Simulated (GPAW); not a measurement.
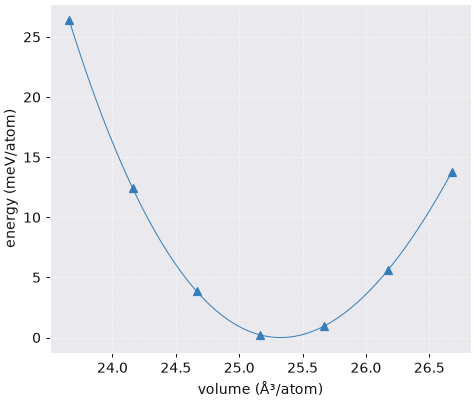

The picture above shows the energy against volume.

Calculation (GPAW 26.7.0): PAW DFT in plane waves, on a grid or in atomic orbitals, no spin polarisation; energies at scaled volumes of the given cell, shape and fractions fixed, counted from the fit's minimum, third-order Birch-Murnaghan fit. Level: WC.

> For which of these solids was it computed?
A. InP, F-43m (No. 216)
B. ZnS, F-43m (No. 216)
C. SiC, F-43m (No. 216)

A, InP: energy from 0.21 meV/atom to 26.45 meV/atom, V0 25.33 Å³/atom, B0 67.6 GPa. The others give: SiC, energy from 0.18 meV/atom to 33.59 meV/atom, V0 10.4 Å³/atom, B0 221 GPa; ZnS, energy from 0.23 meV/atom to 32.50 meV/atom, V0 19.2 Å³/atom, B0 79.6 GPa.

Run times: 3 timed runs behind this (WC equation of state; inputs of 2 atoms) needed 41 to 79 s of wall time each, on one thread of Arm Neoverse V1 or Intel Xeon Platinum 8581C (Emerald Rapids). The hosts were shared, so the times are rough.
